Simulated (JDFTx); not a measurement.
**Energy of SnS2 along an even scaling of the cell**

System: SnS2 (P-3m1, 3 atoms in the cell).
Method: Kohn-Sham DFT of a periodic cell, PBE, PseudoDojo-SR-PBE-0.5-standard, no spin polarisation (JDFTx 1.7.0 (patched build)).

The 7 runs differ only in the geometry, by an even scaling of the cell at fixed fractional positions. The structure derives from an entry of the Crystallography Open Database.

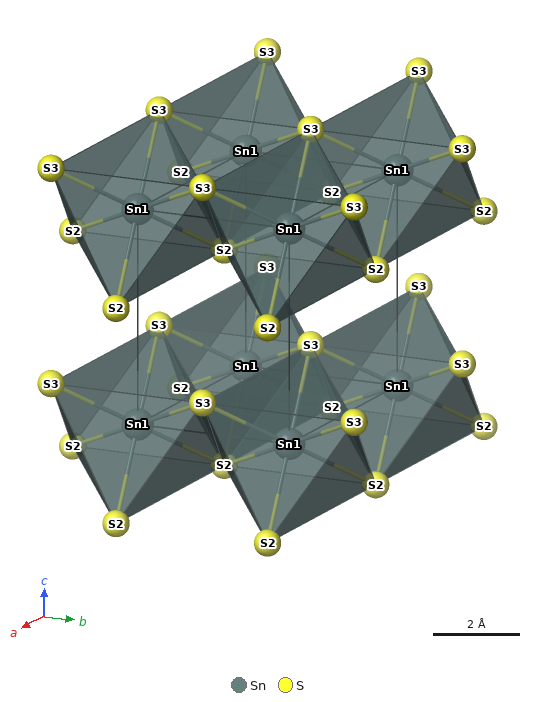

Figure 1. The structure of run 4 (polyhedral view of the cell of the calculation, seen at an oblique angle; polyhedra are completed across the faces of the cell; atoms are numbered from 1 in the order of the input).

## Input of run 4
```
lattice \
    6.8767133675    -3.4383566838     0.0000000000 \
    0.0000000000     5.9554084709     0.0000000000 \
    0.0000000000     0.0000000000    11.0889128993
coords-type Lattice
ion Sn     0.0000000000     0.0000000000     0.0000000000 1
ion S      0.6666666667     0.3333333333     0.7500000000 1
ion S      0.3333333333     0.6666666667     0.2500000000 1

ion-species pseudo/Sn.upf
ion-species pseudo/S.upf
elec-cutoff 36
elec-ex-corr gga-PBE
kpoint-folding 8 8 5
elec-smearing Fermi 0.0018374661
elec-n-bands 19
electronic-SCF nIterations 100 energyDiffThreshold 1e-08
electronic-minimize nIterations 30 energyDiffThreshold 1e-7
forces-output-coords Cartesian

dump-name run.$VAR
dump End Ecomponents EigStats BandEigs Kpoints Forces Stress ElecDensity Dtot KEdensity
```

Command:
```bash
jdftx -c 1 -i SnS2.in -o SnS2.out
```

Run 3 differs from it as follows:
```diff
-    6.8767133675    -3.4383566838     0.0000000000 \
-    0.0000000000     5.9554084709     0.0000000000 \
-    0.0000000000     0.0000000000    11.0889128993
+    6.8305595381    -3.4152797692     0.0000000000 \
+    0.0000000000     5.9154380822     0.0000000000 \
+    0.0000000000     0.0000000000    11.0144884226
```

## Results, with one run withheld

| run | volume per atom (Å³) | free energy per atom, from the lowest run given (meV) | pressure (GPa) | gap on the mesh (eV) |
| --- | --- | --- | --- | --- |
| 1 | 21.086 | 81.85 | 11.14 | 1.58 |
| 2 | 21.535 | 54.12 | 8.70 | 1.53 |
| 3 | 21.983 | ? | ? | ? |
| 4 | 22.432 | 17.37 | 4.56 | 1.44 |
| 5 | 22.880 | 7.09 | 2.80 | 1.40 |
| 6 | 23.329 | 1.46 | 1.23 | 1.36 |
| 7 | 23.778 | 0.00 | −0.18 | 1.32 |

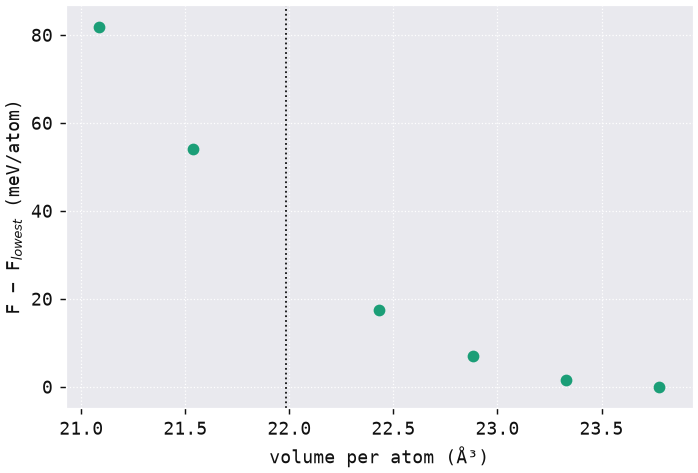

Figure 2. Free energy per atom of the runs given; the dotted line marks run 3.

Fit the runs given and predict run 3.

A cubic polynomial in V^(−2/3) (the Birch–Murnaghan form), fitted to the 6 runs given, misses them by at most 0.01 meV per atom. With x = V^(−2/3) − 0.12557 Å⁻², it reads F = 16.214 + 7371.4 x + 8.4575e+05 x² + 2.1358e+06 x³ (meV per atom). At run 3 it gives 32.88 meV per atom, and the run itself gives 32.85. The slope of the fit gives a pressure −dF/dV of 6.53 GPa there, and the run prints 6.52 GPa. The fit has its minimum at 23.718 Å³ per atom, where V d²F/dV² gives 72 GPa. Cell shape and fractional positions are held, so this is the stiffness under even scaling; the relaxed bulk modulus wasn't computed and can be far lower in a crystal of layers, chains or molecules like this one. The gap on the mesh goes, without turning, from 1.58 eV in run 1 to 1.32 eV in run 7; run 3 has 1.49 eV. These are gaps of this functional on this mesh, which can miss the band edges; they aren't the measured gap.

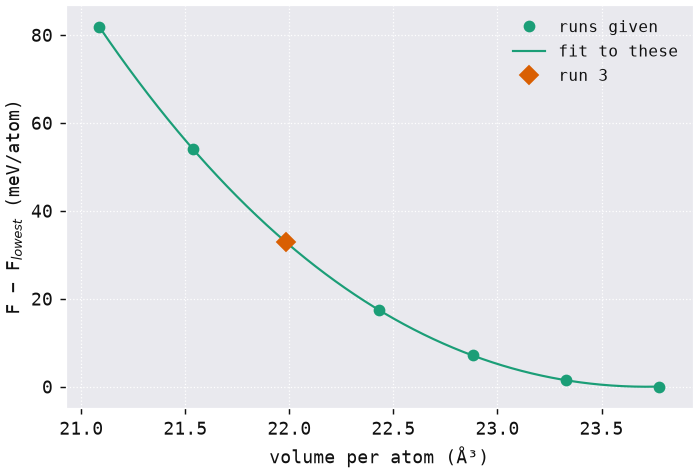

Figure 3. The fit and the withheld run.

## Some lines of the output (run 3)
```
[...]
unit cell volume = 445.049
     Etot =      -88.2759431965439347
        F =      -88.2759431977489299
	HOMO-LUMO gap: +0.054620
	Optical gap  : +0.073344 at state 19 ( [ +0.000000 +0.500000 +0.200000 ] spin 0 )
```

Notes: Points of doubt noted for this run: empty levels loose.

Time and hardware: 7 timed runs behind this (PBE equation of state; inputs of 3 atoms) took 2.1 to 3 min of wall time each (median 2.2 min), on one thread of Arm Neoverse V2. The hosts were shared with other jobs.
